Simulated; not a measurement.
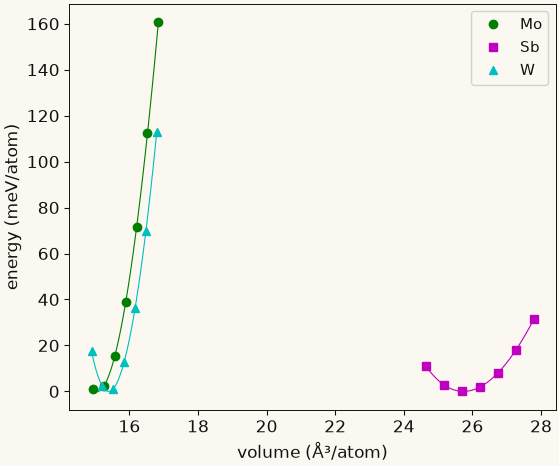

Caption: Energy against volume, with one curve for each element, for Mo, Sb and W (all in space group Im-3m (No. 229)).

Settings that differ: Mo: k mesh 12×12×12; Sb: k mesh 10×10×10; W: k mesh 12×12×12.

The fitted equilibrium volumes, smallest first, are Mo 15.058, W 15.396, Sb 25.737 Å³/atom. The fitted bulk moduli, smallest first, are Sb 70.3, Mo 296.6, W 327.3 GPa.

Method: plane-wave DFT, no spin polarisation; energies at scaled volumes of the given cell, shape and fractions fixed, counted from the fit's minimum, third-order Birch-Murnaghan fit. Level: LDA.

occupations Fermi–Dirac; smearing width 0.05 eV; potentials built-in PAW; wave cutoff 420 eV; density cutoff 1680 eV.

Time and hardware: 3 timed runs behind this (LDA equation of state) took 3.1 to 3.9 s of wall time each, on 2 threads of Arm Neoverse V2 or Intel Xeon 6975P-C (Granite Rapids). The hosts were shared, so the times are rough. The program was a development build.
